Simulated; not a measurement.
Rb$_{2}$O

Input

```
crystal:
  lattice:
    - [2.383023561, 1.2963157832, 3.9051208308]
    - [-2.383023561, 1.2963157832, 3.9051208308]
    - [0.0, -2.5926315665, 3.9051208308]
  atoms:
    - { symbol: Rb, position: [0.2509249035, 0.2509249035, 0.2455122106] }
    - { symbol: Rb, position: [0.7490750965, 0.7490750965, 0.7544877894] }
    - { symbol: O, position: [0.0, 0.0, 0.0] }
kpoints:
  mp_grid: { grid: [4, 4, 4] }
  band_path:
    path:
      - [0.0, 0.0, 0.0]
      - [0.5, 0.5, 0.5]
      - [0.7505819607, 0.2494180393, 0.5]
      - [0.5, -0.2494180393, 0.2494180393]
      - [0.5, 0.0, 0.0]
      - [0.3747090196, -0.3747090196, 0.0]
      - [0.6252909804, 0.0, 0.3747090196]
      - [0.5, 0.0, 0.5]
      - [0.0, 0.5, 0.5]
    npoints: 1
hamiltonian:
  xc: hse06
scf:
  occupations: { method: fixed }
  n_extra_bands: 4
output:
  forces: true
  stress: true
  eigenvalues: true
  write_density: true
  write_potential: true
  elf: true
  volumetric_format: npy
```

Run with:

```sh
dft run input.yaml --threads 4 --pin off --max-ram 3686MiB --backend cpu --events-out ev --progress --plain --runs-dir out
```

Below, planes, directions and counts refer to the conventional cell (a = 7.78 Å, b = 4.77 Å, c = 4.69 Å, α = 90.00°, β = 123.58°, γ = 90.00°).

Space group C2/m; a cell that goes back to a database of computed crystals (as listed there, or changed since), not necessarily the ambient phase; started from the database structure prototype, which need not be the ambient phase; changed on purpose from its base cell (uniaxial y strain -5.8%); computed pressure about 2 GPa in this cell.

Theory: DFT, HSE06, plane waves, PAW.

Core electrons are frozen (PAW), and the valence fields are smoothed inside the atomic spheres.

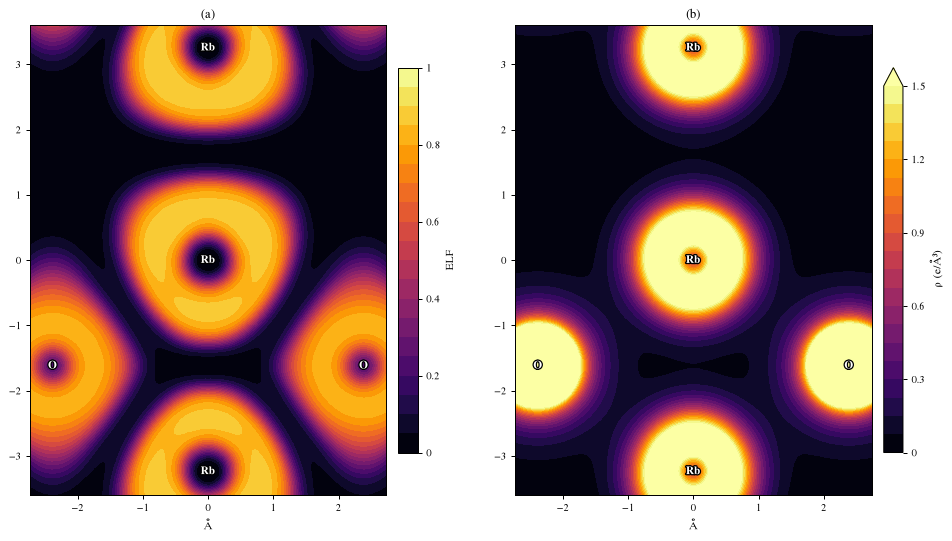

Figure 1. (a) ELF; (b) valence charge density (pseudo) on the (101̄) plane of the conventional cell.

Question: What does the map show?

Answer:
- The section cuts through Rb and O sites.
- Rb–O (2.88 Å): ρ is about 0.14 e/Å³ halfway; the ELF is about 0.05 at the midpoint; a largely ionic contact.
- Between the atoms the lowest density in this plane is 0.004 e/Å³.
- The features right at Rb lie inside the PAW spheres, where the map follows smoothed inner orbitals and isn't to be read closely.

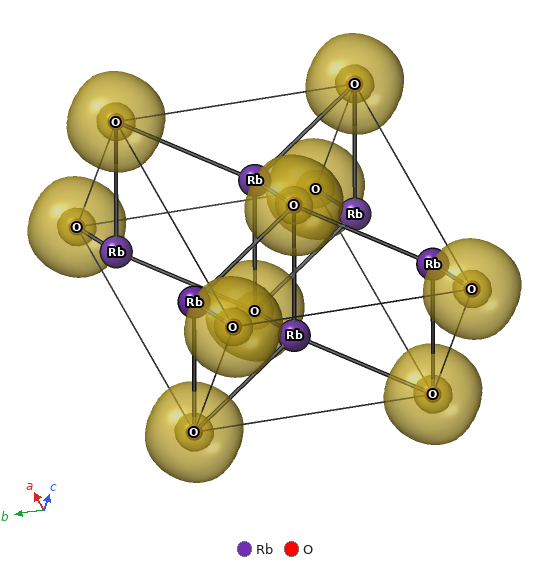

Figure 2. Isosurface of the ELF at 0.7 (yellow), seen at an oblique angle. Core shells and regions of very low density are left out. Sticks mark near contacts.

Question: Where are the electrons localised?

Answer: At this value the surface marks out two regions wrapped around O (the valence shell of each), counted in one cell of 6 atoms. Regions shared between cells count once. Along the contacts the grid gives the following. Rb–O (2.79 Å): the ELF is about 0.05 at the midpoint (a largely ionic contact).

Question: Metal or insulator at this level of theory?

Answer: It is gapped, with a Kohn–Sham gap of 2.9 eV at the computed k-points, an upper bound to the gap of this method.

Time and hardware: the HSE06 single point behind this (3 atoms in its input) needed 45 s on 4 threads of Arm Neoverse N1, with a peak memory of 1.1 GiB. The host was shared, so the time is rough. The program was a development build.
